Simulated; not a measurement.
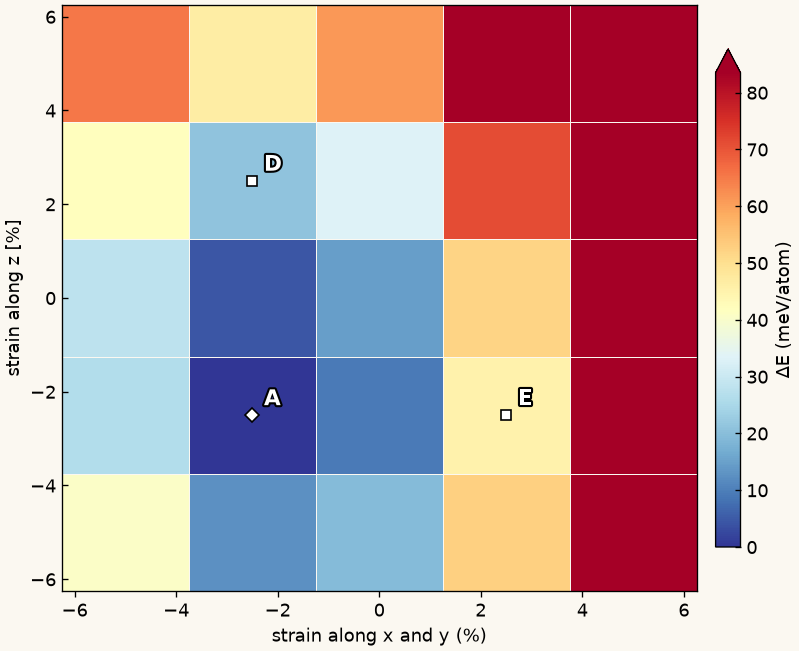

Ge (Cmmm, No. 65; 1 atom in the cell). The cell is strained homogeneously, by one strain along x and y and another along z, with fractional coordinates fixed (x along [1 0 0], z along [0 0 1] of the conventional cell). The first coordinate is: strain along x and y; the second: strain along z. The scan uses a 5 × 5 grid. Points are written as (first, second). Energies: meV/atom, counted from the lowest grid point. The reference cell is the one listed in the database, not relaxed at this level. These are results of DFT PBEsol, scalar-relativistic, plane waves, PAW, not measurements. Settings: cutoff 420 eV, k-mesh 20×20×18 in the order of the run's cell vectors, gaussian smearing 0.15 eV, no spin polarisation.

In the figure: one coloured cell a grid point, one colour for all values above the top of the scale, lettered points.

### Is D the lowest point of the computed grid?

No. D lies 21 meV/atom above the lowest grid point, which is at (−2.5 %, −2.5 %).

### Rank the lettered points by energy, lowest first.

A (0 meV/atom), D (21 meV/atom), E (45 meV/atom).

### What kind of point is each of A, E: minimum, saddle, maximum or slope?

A: minimum; E: on a slope. (In these two coordinates alone; a stationary point may lie a little off the grid point.)
